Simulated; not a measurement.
## What a change does: single-point calculation on MgO

System: MgO (P6₃mc, 8 atoms in the cell).
Method of the first run: DFT PBE, scalar-relativistic, plane waves, PAW, PAW set soft_1, no spin polarisation.

The structure derives from a Materials Project entry. Text and figures count atoms from 1; the logs count them from 0 in places.

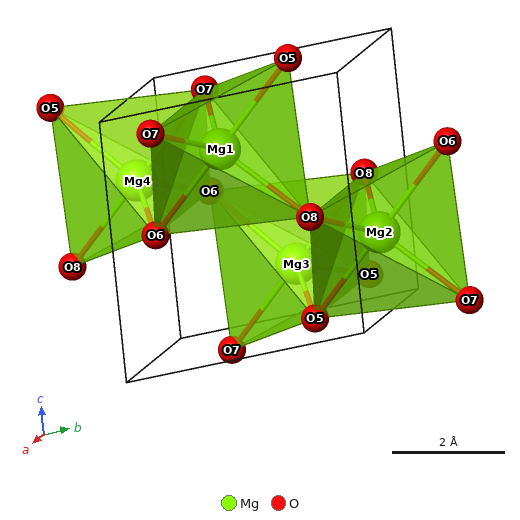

Fig. 1: The input geometry (polyhedral view of the cell of the calculation, seen slightly off an axis; polyhedra are completed across the faces of the cell; atoms are numbered from 1 in the order of the input). An atom can appear more than once, as a periodic image.

Input file, the first run:
```yaml
crystal:
  lattice:
    - [3.5213164963, 0.0, 0.0]
    - [1.7606582482, -3.0495495405, -4.2393824239]
    - [1.7606582481, 3.0495495406, -4.2393824239]
  atoms:
    - { symbol: Mg, position: [0.8777949055, 0.4555384278, 0.7888717612] }
    - { symbol: Mg, position: [0.3777949055, 0.9555384278, 0.2888717612] }
    - { symbol: Mg, position: [0.1277949055, 0.5388717612, 0.2055384278] }
    - { symbol: Mg, position: [0.6277949055, 0.0388717612, 0.7055384278] }
    - { symbol: O, position: [0.6207540985, 0.7125792348, 0.0459125682] }
    - { symbol: O, position: [0.1207540985, 0.2125792348, 0.5459125682] }
    - { symbol: O, position: [0.3707540985, 0.2959125682, 0.9625792348] }
    - { symbol: O, position: [0.8707540985, 0.7959125682, 0.4625792348] }
basis:
  ecutwfc: 520.0
kpoints:
  mp_grid: { grid: [8, 8, 8] }
hamiltonian:
  xc: pbe
  pseudopotentials: { kind: paw, paw: { folder: soft_1 } }
scf:
  occupations: { method: gaussian, width: 0.05 }
output:
  forces: true
  stress: true
  eigenvalues: true
```

Command:
```bash
dft run input.yaml --threads 2 --pin off --max-ram 4096MiB --backend cpu --events-out ev --progress --plain --runs-dir out
```

Hardware: 2 threads of Arm Neoverse N1, 98 GiB of memory available, shared host.

Output, shortened to warnings, some set-up lines, iterations and results (the first run):
```
Basis set: ecut = 520 eV, 2455 PW (Γ), exchange–correlation on 54×90×90 points (8 copies of the dense FFT grid, shifted against one another)
Symmetry: 8 space group operations
k-points: 95 of 512 (time reversal used)
Initial density: superposition of atomic densities (chi_scale 0.1, normalization cell, long waves kept (reshape's long-wave potential 0.00 eV rms))
[...]
SCF iter   1: F=—  HF=-9976.693774 eV  |F-HF|=—  |Δ(HF+E_count)|=         —  Δρ=6.84e-2  dr2=3.33e0  ethr=3.10e-3  ⟨swp⟩=6.7  Hψ=17061  notcnv=0  defer=15
SCF iter   2: F=—  HF=-9976.254251 eV  |F-HF|=—  |Δ(HF+E_count)|=   4.40e-1  Δρ=3.58e-2  dr2=1.02e0  ethr=3.10e-3  ⟨swp⟩=2.0  Hψ=7472  notcnv=0  defer=314
SCF iter   3: F=—  HF=-9976.259256 eV  |F-HF|=—  |Δ(HF+E_count)|=   5.01e-3  Δρ=8.98e-3  dr2=1.07e-1  ethr=1.60e-3  ⟨swp⟩=2.5  Hψ=5672  notcnv=0  defer=314
SCF iter   4: F=—  HF=-9976.259822 eV  |F-HF|=—  |Δ(HF+E_count)|=   5.66e-4  Δρ=5.30e-3  dr2=1.73e-2  ethr=1.68e-4  ⟨swp⟩=2.0  Hψ=5452  notcnv=0  defer=314
SCF iter   5: F=—  HF=-9976.259317 eV  |F-HF|=—  |Δ(HF+E_count)|=   5.05e-4  Δρ=1.27e-3  dr2=1.18e-3  ethr=2.71e-5  ⟨swp⟩=2.0  Hψ=5318  notcnv=0  defer=219
SCF iter   6: F=—  HF=-9976.261306 eV  |F-HF|=—  |Δ(HF+E_count)|=   1.99e-3  Δρ=1.63e-4  dr2=1.24e-5  ethr=1.85e-6  ⟨swp⟩=2.0  Hψ=5331  notcnv=0  defer=219
SCF iter   7: F=—  HF=-9976.261352 eV  |F-HF|=—  |Δ(HF+E_count)|=   4.69e-5  Δρ=1.83e-5  dr2=2.10e-7  ethr=1.94e-8  ⟨swp⟩=2.0  Hψ=6584  notcnv=0  defer=219
SCF iter   8: F=-9976.261353 eV  HF=-9976.261353 eV  |F-HF|=7.96e-9  |Δ(HF+E_count)|=   7.72e-7  Δρ=2.70e-6  dr2=4.88e-9  ethr=1.56e-10  ⟨swp⟩=11.6  Hψ=18505  notcnv=0
SCF 1 converged in 8 iterations: F = -9976.261353 eV  dr2 = 4.88e-9
SCF converged after 8 iterations
Free energy (F): -9976.261353 eV
Harris-Foulkes:  -9976.261353 eV  (|F-HF|=7.96e-9)
Internal energy: -9976.261353 eV  (E = F + TS)
E sigma→0 (E₀):  -9976.261353 eV
Fermi energy:    7.423389 eV
--- Per-component energies (eV) ---
  E_band       = -1319.859712
  E_kinetic    = 967.914096
  E_local      = -7735.943959  (includes V_loc(G=0)·N_el)
  E_nonlocal   = 988.187360
  E_hartree    = 2657.866203
  E_xc         = -400.064882
  E_vxc        = -512.242139  (∫ρ·V_xc dr)
  E_paw        = -1853.429145  (= ΣΔE_a)
  E_vpaw       = -343.508880  (= ΣTr[D̂ρ^β])
  E_aug_tail   = 0.000861  (compensation charges beyond the density's cutoff)
  E_ewald      = -4600.791888
  E_smearing   = -0.000000  (= −TS)
  E_closure    = 0.000000  (closes the sum)
  Σ components = -9976.261353   (vs F -9976.261353, Δ=0.00e0)
--- Forces (eV/Å), atoms counted from 1 ---
  atom   1  Mg    -0.00000000     0.00000363    -0.26002382
  atom   2  Mg    -0.00000000     0.00000363    -0.26002382
  atom   3  Mg     0.00000000    -0.00000363    -0.26002382
  atom   4  Mg     0.00000000    -0.00000363    -0.26002382
  atom   5  O     -0.00000000     0.00000345     0.26001624
  atom   6  O     -0.00000000     0.00000345     0.26001624
  atom   7  O      0.00000000    -0.00000345     0.26001624
  atom   8  O      0.00000000    -0.00000345     0.26001624
  max |Σ_I F_I| component: 3.03e-5 eV/Å
--- Stress (GPa, compression-positive) ---
       -0.105198      -0.000000      -0.000000
       -0.000000      -0.105160      -0.000000
       -0.000000      -0.000000       0.965665
  P = ⅓ Tr σ = 0.2518 GPa (2.518 kbar)
```

For the second run the input was changed thus:
```diff
-basis:
-  ecutwfc: 520.0
+  algorithm: direct_min
```

Predict how the results change.

The free energy of the second run is 1.5 meV per atom higher, which comes mainly from the change of cutoff or grids; a solver setting shouldn't move a converged energy. More plane waves can only lower the energy of a fixed Hamiltonian, so the higher cutoff gives the lower value. The plane waves at Γ go from 2455 to 1793. On the same kind of shared host the second run took about 2.7 times as long.

Output, shortened to warnings, some set-up lines, iterations and results (the second run):
```
Basis set: ecut = 420 eV, 1793 PW (Γ), exchange–correlation on 48×80×80 points (8 copies of the dense FFT grid, shifted against one another)
Symmetry: 8 space group operations
k-points: 95 of 512 (time reversal used)
Initial density: superposition of atomic densities (chi_scale 0.1, normalization cell, long waves kept (reshape's long-wave potential 0.00 eV rms))
[...]
SCF iter   1: F=—  HF=-9976.671165 eV  |F-HF|=—  |Δ(HF+E_count)|=         —  Δρ=6.74e-2  dr2=3.28e0  ethr=5.20e-3  ⟨swp⟩=4.0  Hψ=19148  notcnv=0
SCF iter   2: F=—  HF=-9976.411224 eV  |F-HF|=—  |Δ(HF+E_count)|=   2.60e-1  Δρ=2.17e-2  dr2=2.19e-1  ethr=3.35e-4  ⟨swp⟩=3.4  Hψ=18708  notcnv=0  defer=34
SCF iter   3: F=—  HF=-9976.249624 eV  |F-HF|=—  |Δ(HF+E_count)|=   1.62e-1  Δρ=3.20e-3  dr2=3.83e-3  ethr=3.35e-4  ⟨swp⟩=3.6  Hψ=8475  notcnv=0  defer=19
SCF iter   4: F=—  HF=-9976.248963 eV  |F-HF|=—  |Δ(HF+E_count)|=   6.61e-4  Δρ=1.99e-4  dr2=2.83e-5  ethr=5.99e-6  ⟨swp⟩=3.6  Hψ=8685  notcnv=0  defer=27
SCF iter   5: F=—  HF=-9976.248971 eV  |F-HF|=—  |Δ(HF+E_count)|=   8.14e-6  Δρ=5.14e-5  dr2=1.44e-6  ethr=4.43e-8  ⟨swp⟩=4.1  Hψ=10937  notcnv=0  defer=9
SCF iter   6: F=—  HF=-9976.248971 eV  |F-HF|=—  |Δ(HF+E_count)|=   5.97e-7  Δρ=1.04e-5  dr2=4.64e-8  ethr=2.26e-9  ⟨swp⟩=3.1  Hψ=7954  notcnv=0  defer=4
SCF iter   7: F=-9976.248971 eV  HF=-9976.248971 eV  |F-HF|=9.33e-10  |Δ(HF+E_count)|=   1.57e-8  Δρ=1.15e-6  dr2=4.72e-10  ethr=7.24e-11  ⟨swp⟩=3.9  Hψ=8724  notcnv=0  …
SCF 1 converged in 7 iterations: F = -9976.248971 eV  dr2 = 4.72e-10
  Residual-converged pass: ⟨swp⟩=3.0  Hψ=8279  notcnv=0  max |occ|·‖R‖ = 6.0e-6 eV (tolerance 6.7e-6 eV)  dr2=4.65e-10  dr2_onsite=7.74e-10  max |Δocc| = 0.0e0
SCF converged after 7 iterations
Stability not checked: this state was not tested for a lower state beside it, because a direct minimisation reached the state, and no test of it is asked (direct_minimisation; see scf.lower_state_search)
Free energy (F): -9976.248971 eV
Harris-Foulkes:  -9976.248971 eV  (|F-HF|=9.33e-10)
Internal energy: -9976.248971 eV  (E = F + TS)
E sigma→0 (E₀):  -9976.248971 eV
Fermi energy:    7.423019 eV
--- Per-component energies (eV) ---
  E_band       = -1319.794576
  E_kinetic    = 968.318666
  E_local      = -7736.036554  (includes V_loc(G=0)·N_el)
  E_nonlocal   = 987.813167
  E_hartree    = 2657.895589
  E_xc         = -400.173349
  E_vxc        = -512.382239  (∫ρ·V_xc dr)
  E_paw        = -1853.277455  (= ΣΔE_a)
  E_vpaw       = -343.299627  (= ΣTr[D̂ρ^β])
  E_aug_tail   = 0.002854  (compensation charges beyond the density's cutoff)
  E_ewald      = -4600.791888
  E_smearing   = -0.000000  (= −TS)
  E_closure    = -0.000000  (closes the sum)
  Σ components = -9976.248971   (vs F -9976.248971, Δ=0.00e0)
--- Forces (eV/Å), atoms counted from 1 ---
  atom   1  Mg    -0.00000000     0.00000841    -0.26008981
  atom   2  Mg    -0.00000000     0.00000841    -0.26008981
  atom   3  Mg     0.00000000    -0.00000841    -0.26008981
  atom   4  Mg     0.00000000    -0.00000841    -0.26008981
  atom   5  O     -0.00000000     0.00000309     0.26009198
  atom   6  O     -0.00000000     0.00000309     0.26009198
  atom   7  O      0.00000000    -0.00000309     0.26009198
  atom   8  O      0.00000000    -0.00000309     0.26009198
  max |Σ_I F_I| component: 8.69e-6 eV/Å
--- Stress (GPa, compression-positive) ---
       -0.113816      -0.000000      -0.000000
       -0.000000      -0.113657      -0.000000
       -0.000000      -0.000000       0.953858
  P = ⅓ Tr σ = 0.2421 GPa (2.421 kbar)
```

The two runs side by side:

```tsv
quantity	the first run	the second run
outcome	converged	converged
free energy per atom (eV)	−1247.0327	−1247.0311
gap on the mesh (eV)	3.28	3.28
pressure (GPa)	0.25	0.24
largest force (eV/Å)	0.260	0.260
SCF iterations	8	–
irreducible k-points	95	95
plane waves at Γ	2455	1793
wall time (shared host)	40 s	1.8 min
```
